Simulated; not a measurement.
```cif
data_structure
_symmetry_space_group_name_H-M 'P 1'
_symmetry_Int_Tables_number 1
_cell_length_a 2.8300
_cell_length_b 2.8300
_cell_length_c 3.6600
_cell_angle_alpha 90.000
_cell_angle_beta 90.000
_cell_angle_gamma 90.000
_cell_volume 29.31
loop_
_atom_site_label
_atom_site_type_symbol
_atom_site_fract_x
_atom_site_fract_y
_atom_site_fract_z
_atom_site_occupancy
Pt1 Pt 0.50000 0.50000 0.50000 1
Mn1 Mn 0.00000 0.00000 0.00000 1
```

Space group P4/mmm; computed pressure about 4 GPa in this cell; spin-polarised.

All numbers below come from Kohn-Sham DFT of a periodic cell, PBE, built-in PAW.

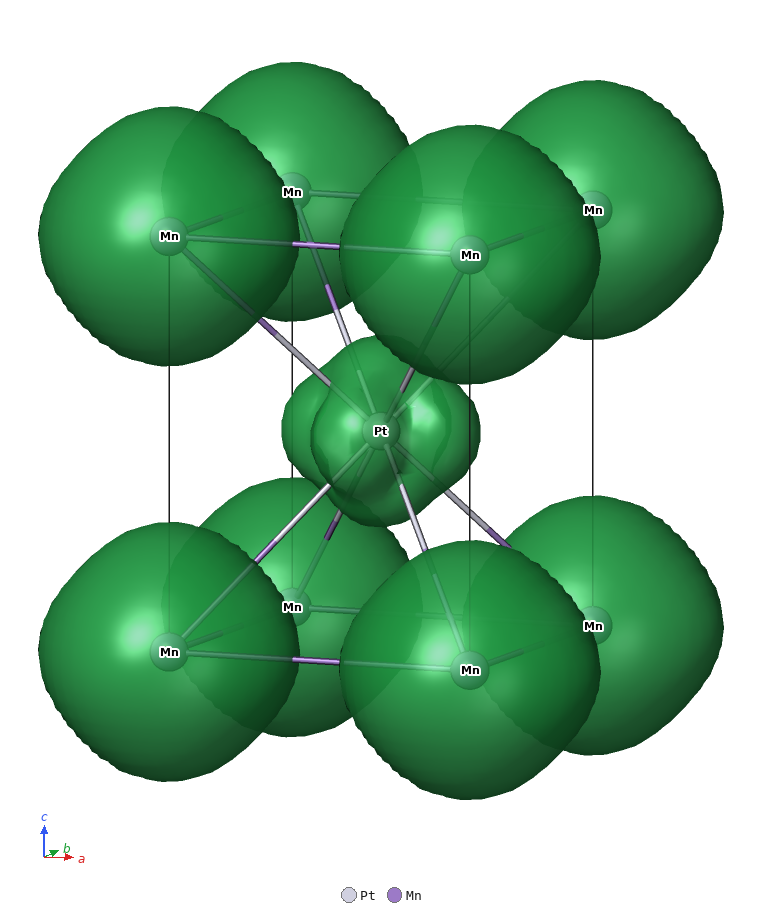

MnPt. Isosurface of the magnetisation density (up minus down) at +0.08 e/Å³ (green), seen slightly off an axis. Sticks mark near contacts.

In a PAW calculation such maps are meaningful between the atoms, not at the nuclei.

**Which atoms carry the moments, and with what signs?**

The largest spin moments sit on Mn: +3.7 μB in one cell of 2 atoms, with smaller moments on other sites: Pt (up to +0.36 μB): parallel main moments, as the calculation's own cell holds one site of this kind. The cell of the calculation (2 atoms) carries 4.2 μB of net spin moment.

A run of the PBE single point behind this (2 atoms in its input) took 4.1 s of wall time on 2 threads of Arm Neoverse V2, with a peak memory of 0.36 GiB. The command was `dft run input.yaml --threads 2 --pin off --max-ram 5632MiB --backend cpu --events-out ev --progress --plain --runs-dir out`. The host was shared, so the time is rough. The program was a development build.
